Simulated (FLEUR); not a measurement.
## K: 7 runs along one coordinate

System: K (Fm-3m, 1 atom in the cell).
Method: Kohn-Sham DFT of a periodic cell, PBE, all-electron, no spin polarisation (FLEUR MaX-R8.1 (later development tree)).

The 7 runs differ only in the geometry, by an even scaling of the cell at fixed fractional positions. The structure derives from a Materials Project entry.

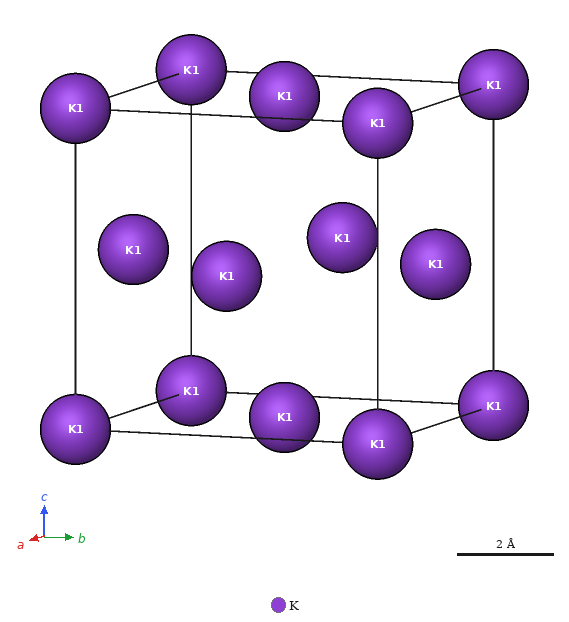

Figure 1. The structure of run 4 (ball-and-stick view of the cell 4 times as large as that of the calculation, set on its symmetry axes, seen slightly off an axis; atoms are numbered from 1 in the order of the input).

## Input of run 4
```
<?xml version="1.0" encoding="UTF-8" standalone="no"?>
<fleurInput fleurInputVersion="0.39">
   <comment>
      K                                                                                                   
   </comment>
   <calculationSetup>
      <cutoffs Kmax="4.1" Gmax="12.7" GmaxXC="12.7" numbands="0"/>
      <scfLoop itmax="60" minDistance="0.00001" maxIterBroyd="15" imix="Anderson" alpha="0.05" precondParam="0.0" spinf="2.0" sdNocoIR="T"/>
      <coreElectrons ctail="T" frcor="F" kcrel="0" coretail_lmax="0"/>
      <xcFunctional name="pbe" relativisticCorrections="F"/>
      <magnetism jspins="1"/>
      <soc l_soc="F" theta="0.0" phi="0.0" spav="F"/>
      <expertModes spex="0" secvar="F"/>
      <geometryOptimization l_f="T" forcealpha="1.0" forcemix="BFGS" epsdisp="0.0005" epsforce="0.0002"/>
      <ldaU l_linMix="F" mixParam="0.05" spinf="1.0"/>
   </calculationSetup>
   <cell>
      <bzIntegration valenceElectrons="9.0" mode="hist" fermiSmearingEnergy="0.00183747">
         <kPointListSelection listName="default-1"/>
         <!-- k-points included here -->
         <xi:include xmlns:xi="http://www.w3.org/2001/XInclude" href="kpts.xml"> </xi:include>
      </bzIntegration>
      <!-- symmetry operations included here -->
      <xi:include xmlns:xi="http://www.w3.org/2001/XInclude" href="sym.xml"> </xi:include>
      <bulkLattice scale="1.0">
         <bravaisMatrix>
            <row-1>    0.0000000000000000     6.4097106754952211     6.4097106754952211</row-1>
            <row-2>    6.4097106754952211     0.0000000000000000     6.4097106754952211</row-2>
            <row-3>    6.4097106754952211     6.4097106754952211     0.0000000000000000</row-3>
         </bravaisMatrix>
      </bulkLattice>
   </cell>
   <atomSpecies>
      <species name="Potassium (K)" element="K" atomicNumber="19">
         <mtSphere radius="2.66" gridPoints="879" logIncrement="0.014"/>
         <atomicCutoffs lmax="11" lnonsphr="8"/>
         <electronConfig flipSpins="F">
            <coreConfig>(1s1/2) (2s1/2) (2p1/2) (2p3/2)</coreConfig>
            <valenceConfig>(3s1/2) (3p1/2) (3p3/2) (4s1/2)</valenceConfig>
            <stateOccupation state="(4s1/2)" spinUp="0.500000" spinDown="0.500000"/>
         </electronConfig>
         <energyParameters s="4" p="3" d="3" f="4"/>
         <lo type="SCLO" l="0" n="3" eDeriv="0"/>
         <lo type="HELO" l="1" n="4" eDeriv="0"/>
         <lo type="HELO" l="1" n="4" eDeriv="1"/>
         <lo type="SCLO" l="2" n="3" eDeriv="2"/>
         <lo type="SCLO" l="3" n="4" eDeriv="2"/>
      </species>
   </atomSpecies>
   <atomGroups>
      <atomGroup species="Potassium (K)">
         <relPos label="                   1">.0000000000 .0000000000 .0000000000</relPos>
         <force calculate="T" relaxXYZ="TTT"/>
      </atomGroup>
   </atomGroups>
   <output dos="F" band="F" slice="F">
      <checks vchk="F" cdinf="F"/>
      <bandDOS minEnergy="-.5*Htr" maxEnergy="0.5*Htr" sigma="0.015" storeEVData="T"/>
      <vacuumDOS vacdos="F" integ="F" star="F" nstars="0" locx1="0.0" locy1="0.0" locx2="0.0" locy2="0.0" nstm="0" tworkf="0.0"/>
      <unfoldingBand unfoldBand="F" supercellX="1" supercellY="1" supercellZ="1"/>
      <plotting iplot="0" polar="F">
         <plot TwoD="T" vec1="  1.0  0.0  0.0" vec2="  0.0  1.0  0.0" vec3="  0.0  0.0  1.0" zero="  0.0  0.0  0.0" file="plot"/>
      </plotting>
      <chargeDensitySlicing numkpt="0" minEigenval="0.0" maxEigenval="0.0" nnne="0" pallst="F"/>
      <specialOutput eonly="F"/>
      <moessbauerParams electricFieldGradient="T" isomerShift="T" coreHyperfine="T" valenceHyperfine="T"/>
      <magneticCircularDichroism mcd="F" energyLo="-10.0" energyUp="0.0"/>
   </output>
  <!-- We include the file relax.xml here to enable relaxations (see documentation) -->
  <xi:include xmlns:xi="http://www.w3.org/2001/XInclude" href="relax.xml"> <xi:fallback/> </xi:include>
</fleurInput>
```

Command:
```bash
inpgen -f crystal.txt -profile fastHighL; fleur_MPI
```

Lattice vectors (Å) and fractional positions of run 4:
```
   0.000000    3.391873    3.391873
   3.391873    0.000000    3.391873
   3.391873    3.391873    0.000000
K   0.000000  0.000000  0.000000
```

Run 2 has the same physical settings and fractional positions; its lattice vectors (Å) are:
```
   0.000000    3.346031    3.346031
   3.346031    0.000000    3.346031
   3.346031    3.346031    0.000000
```

## Results, with one run withheld

| run | volume per atom (Å³) | free energy per atom, from the lowest run given (meV) |
| --- | --- | --- |
| 1 | 73.363 | 0.00 |
| 2 | 74.924 | ? |
| 3 | 76.485 | 1.18 |
| 4 | 78.046 | 2.73 |
| 5 | 79.607 | 4.84 |
| 6 | 81.167 | 7.45 |
| 7 | 82.728 | 10.45 |

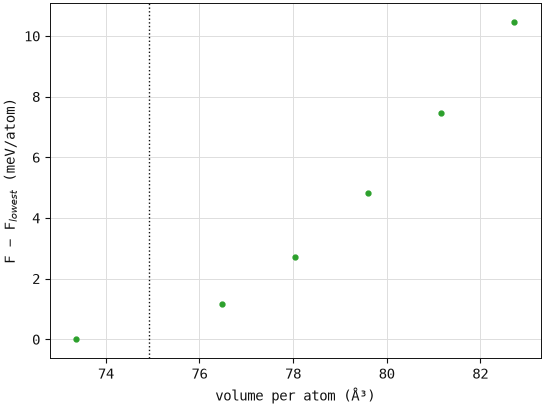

Figure 2. Free energy per atom of the runs given; the dotted line marks run 2.

What should run 2 give?

A cubic polynomial in V^(−2/3) (the Birch–Murnaghan form), fitted to the 6 runs given, misses them by at most 0.01 meV per atom. With x = V^(−2/3) − 0.05456 Å⁻², it reads F = 3.2547 − 2755.2 x + 5.6809e+05 x² + 5.32e+06 x³ (meV per atom). At run 2 it gives 0.23 meV per atom, and the run itself gives 0.25. The fit has its minimum at 73.662 Å³ per atom, where V d²F/dV² gives 3.79 GPa: the bulk modulus at this level, since symmetry fixes the shape and the positions.

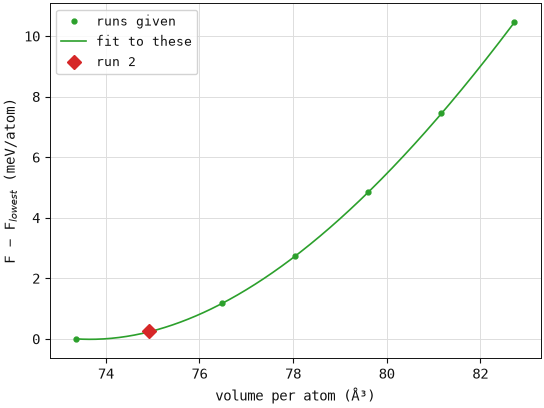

Figure 3. The fit and the withheld run.

## Output (run 2)
```
Welcome to FLEUR        (www.flapw.de)
      MaX-Release 8.1          (www.max-centre.eu)

 ========== k-point set info ==========
 Selected k-point list: default-1
 k-point list type: mesh
 7 x 7 x 7
 Number of k points: 20

 ------------Calculation Setup---------------------------
 Number of MPI-tasks      :            1
 Number of PE/node        :            1
 Number of OMP-threads    :            1
 Most efficient MPI parallelization for:
           1           2           4           5          10          20
 Additional eigenvalue parallelization possible
 Number of basis functions:          644
 Approximate size of matrices (H+S) per k-point:         0.006 GB
 --------------------------------------------------------

 Iteration:     1   Distance:       0.68622888 me/bohr^3

 Iteration:     2   Distance:       0.64941566 me/bohr^3

 Iteration:     3   Distance:       0.21938642 me/bohr^3

 Iteration:     4   Distance:       0.16460910 me/bohr^3

 Iteration:     5   Distance:       0.02542110 me/bohr^3

 Iteration:     6   Distance:       0.01436142 me/bohr^3

 Iteration:     7   Distance:       0.00223432 me/bohr^3

 Iteration:     8   Distance:       0.00033123 me/bohr^3

 Iteration:     9   Distance:       0.00030074 me/bohr^3

 Iteration:    10   Distance:       0.00003675 me/bohr^3

 Iteration:    11   Distance:       0.00000677 me/bohr^3

 ********************************************************************
 Run finished successfully
 Stop message:
   all done
 ********************************************************************
```

Wall-clock times: PBE equation of state (6 runs), 26 to 35 s each; PBE single point, 37 s. They ran on one thread of Arm Neoverse V1. Each time covers all that its run computed. The hosts were shared with other jobs, which can slow a run.
